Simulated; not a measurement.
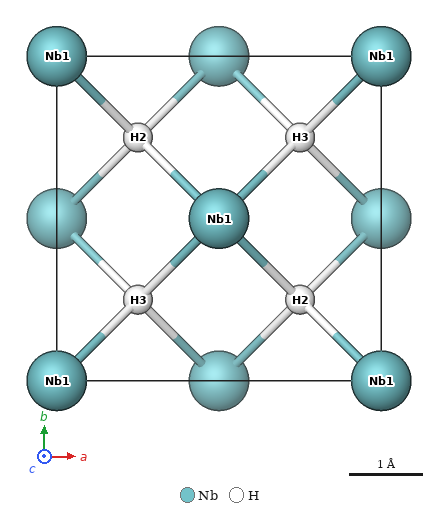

Solid NbH2 (set up in Fm-3m), before the relaxation. The picture is a ball-and-stick view of the conventional cell (4 times the calculation's cell), seen along the c axis. Lengths and directions refer to the drawn axes.

Case: relaxed at 3 GPa.

Computed with DFT LDA, scalar-relativistic, plane waves, PAW.

Input file:
```yaml
crystal:
  lattice:
    - [0.0, 2.2489469724, 2.2489469724]
    - [2.2489469724, 0.0, 2.2489469724]
    - [2.2489469724, 2.2489469724, 0.0]
  atoms:
    - { symbol: Nb, position: [0.0, 0.0, 0.0] }
    - { symbol: H, position: [0.25, 0.25, 0.25] }
    - { symbol: H, position: [0.75, 0.75, 0.75] }
basis:
  ecutwfc: 420
kpoints:
  mp_grid: { grid: [16, 16, 16] }
hamiltonian:
  xc: lda
scf:
  occupations: { method: fermi_dirac, width: 0.15 }
output:
  forces: true
  stress: true
  eigenvalues: true
relax:
  adjacent_minimum: "off"
  f_tol: 0.001
  max_steps: 60
  cell: { stress_tol: 0.02, p_target: 3.0 }
```

Launched with:
```bash
dft run input.yaml --threads 1 --pin off --max-ram 3072MiB --backend cpu --events-out ev --progress --plain --runs-dir out
```

Q: What does the optimiser find from here?

A: The energy rises by 1.0 meV per atom in 2 accepted moves (4 points after the start). With the target pressure of 3 GPa, the enthalpy E + pV changes by −1.1 meV per atom. All forces vanish by symmetry, so only the cell relaxes. Pressure: 0.00 GPa at the start and 2.99 GPa at the end. The line search rejected the trial step at point 1 of the run, counted from 0. At 1 point the geometry stayed and the basis and grid were re-selected for the new cell (energy shift of 0.1 meV per atom at most each time). No atom moves by more than 0.005 Å relative to the cell. Cell: a = b = c 4.498 → 4.476 Å (−0.5 %). Volume −1.5 %. Some distances before and after: Nb1–Nb1 3.180 → 3.165 Å, Nb1–H2 1.948 → 1.938 Å. The space group stays Fm-3m (No. 225).

Timing: the LDA cell relaxation behind this (3 atoms in its input) took 13 s (wall time) on one thread of Arm Neoverse V1, with a peak memory of 0.35 GiB. The host was shared with other jobs. The program was a development build.
